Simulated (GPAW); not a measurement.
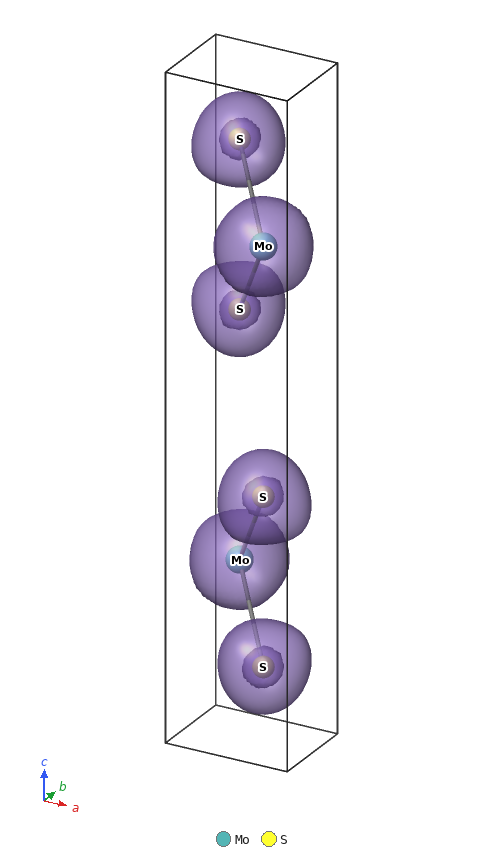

The picture shows: MoS2. Isosurface of the valence pseudo-density at 0.8 e/Å³ (purple), seen slightly off an axis. Sticks mark near contacts.

Space group P6₃/mmc.

Theory: GPAW 26.7.0, Kohn-Sham DFT of a periodic cell, PBE, GPAW PAW data sets (gpaw-data 1.2.1).

Core electrons are frozen (PAW), and the valence fields are smoothed inside the atomic spheres.

Question: Which contacts does the surface bridge?

Answer: At this value the density breaks into separate islands; it holds about 55 % of the electrons treated as valence. It bridges none of the near contacts. It is pinched off along the sampled Mo–S (2.41 Å) contacts. On the grid the lowest density along these lines, outside the cores, is 0.6 e/Å³ (Mo–S, 2.41 Å).

Question: Metal or insulator at this level of theory?

Answer: It is gapped, with a Kohn–Sham gap of 0.92 eV on the k-point mesh (the band edges may lie off the mesh, which would make the gap smaller).

The PBE single point behind this (6 atoms in its input) needed 2.3 min of wall time on one thread of Arm Neoverse V1. The host was shared with other jobs, which can slow a run.
